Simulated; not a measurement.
```yaml
crystal:
  lattice:
    - [3.32019, 0.00000, 0.00000]
    - [0.00000, 3.32019, 0.00000]
    - [0.00000, 0.00000, 8.18638]
  atoms:
    - { symbol: Ge, position: [0.00000, 0.00000, 0.66167] }
    - { symbol: Ge, position: [0.50000, 0.50000, 0.16167] }
    - { symbol: Ge, position: [0.00000, 0.00000, 0.33833] }
    - { symbol: Ge, position: [0.50000, 0.50000, 0.83833] }
    - { symbol: Mo, position: [0.00000, 0.00000, 0.00000] }
    - { symbol: Mo, position: [0.50000, 0.50000, 0.50000] }
```

Space group I4/mmm; a structure from a database of computed crystals, not necessarily the ambient phase; computed pressure about 4 GPa in this cell; computed without spin polarisation.

Theory: DFT PBE, scalar-relativistic, plane waves, PAW.

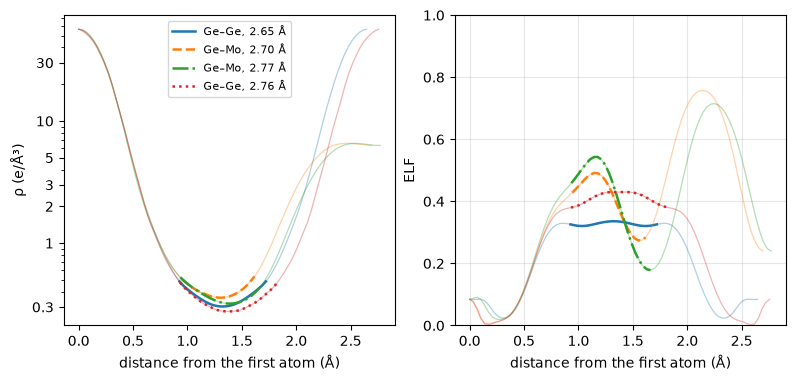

Ge2Mo. Valence pseudo-density and electron localisation function along straight lines between neighbouring atoms. Thin, pale parts lie inside the atomic spheres.

The density is the valence pseudo-density of a PAW calculation; it isn't the true density close to the nuclei.

### Compare the contacts.

Ge–Ge (2.65 Å): ρ at the midpoint is about 0.3 e/Å³; the ELF is about 0.35 at the midpoint.
Ge–Mo (2.70 Å): ρ is about 0.36 e/Å³ halfway; the ELF is about 0.40 at the midpoint; no localised pair shows between them.
Ge–Mo (2.77 Å): ρ is about 0.32 e/Å³ halfway; the ELF is about 0.40 at the midpoint.
Ge–Ge (2.76 Å): ρ at the midpoint is about 0.28 e/Å³; the ELF is about 0.45 at the midpoint.

Cost: the PBE single point behind this (3 atoms in its input) took 43 s (wall time) on one thread of Arm Neoverse V1. The command was `dft run input.yaml --threads 1 --pin off --max-ram 2560MiB --backend cpu --events-out ev --progress --plain --runs-dir out`. The host was shared with other jobs. The program was a development build.
